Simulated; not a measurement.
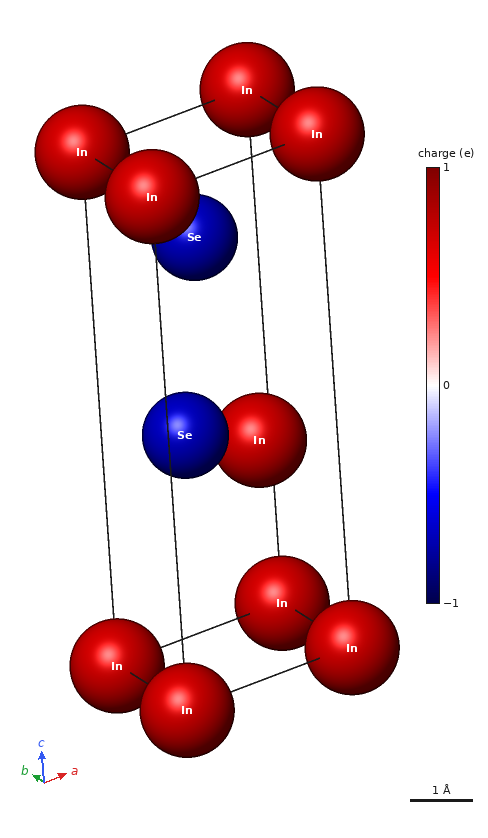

Drawn in the spheres-only manner and seen slightly off an axis. The frame is the cell (the run's own, in a reduced setting); atoms at its boundary are shown with their periodic copies. The atoms of this InSe cell are coloured by their Bader charge.

Calculation details: DFT PBEsol+D3(BJ), scalar-relativistic, plane waves, PAW; a kinetic-energy cutoff of 420 eV, k-points about 0.15 Å⁻¹ apart, Gaussian smearing of 0.02 eV, no spin polarisation.

Q: What charges do the elements carry?

A: Most positive: In; most negative: Se. Charges: about In +0.7 e; Se -0.7 e.

The structure was taken from a structure as deposited in the Crystallography Open Database. Earlier steps of the study may have refined or changed the cell and positions. A calculation with the program used it as input.

Run time: the PBEsol+D3(BJ) single point behind this (4 atoms in its input) took 4.8 min on one thread of Intel Xeon Platinum 8375C (Ice Lake), with a peak memory of 1.5 GiB. The host was shared with other jobs. The program was a development build.
